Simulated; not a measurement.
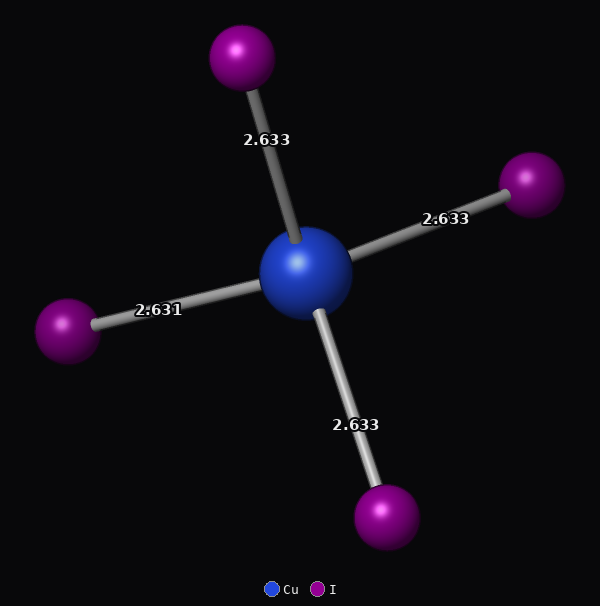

The surroundings of site Cu1 (at 0.667, 0.333, 0.874) in CuI (P6_3mc, No. 186), with bond lengths in Å.

Source of the atomic positions: coordinates from a relaxation with the program, DFT, PBE, all-electron LAPW, scalar-relativistic.

```yaml
crystal:
  lattice:
    - [4.28945, 0.00000, 0.00000]
    - [-2.14473, 3.71478, 0.00000]
    - [0.00000, 0.00000, 7.05370]
  atoms:
    - { symbol: Cu, position: [0.66667, 0.33333, 0.87402] }
    - { symbol: Cu, position: [0.33333, 0.66667, 0.37402] }
    - { symbol: I, position: [0.66667, 0.33333, 0.50098] }
    - { symbol: I, position: [0.33333, 0.66667, 0.00098] }
```

Bond valence s = exp((R0 − d)/b), R0 fitted to published crystal structures with b = 0.37 Å; R0 in Å: Cu+–I 2.134.

Calculate the bond-valence sum of Cu1 from the bonds drawn.

Answer. 1 × 0.261 + 3 × 0.260 = 1.04 v.u., against a formal valence of 1: a close match.

And over the whole structure?

Answer.
```csv
site,"x, y, z",formal valence,bond-valence sum,difference
Cu1,"0.667, 0.333, 0.874",+1,1.04,0.04
I1,"0.667, 0.333, 0.501",−1,1.04,0.04
```

These sums include all anions within 5 Å. The global instability index (root mean square of the differences over all atoms) is 0.04 v.u.: little strain. Cells relaxed with PBE tend to have slightly long bonds, which would lower such sums; a cell held at other lengths needn't follow.

Run time: the run behind this (4 atoms in its input) took 8.4 min of wall time on one thread of Intel Xeon at 2.5 GHz (Skylake/Cascade Lake), with a peak memory of 0.53 GiB. The command was `dft run input.yaml --threads 1 --pin off --max-ram 3072MiB --backend cpu --events-out ev --progress --plain --runs-dir out`. The host was shared, and the program was a development build.
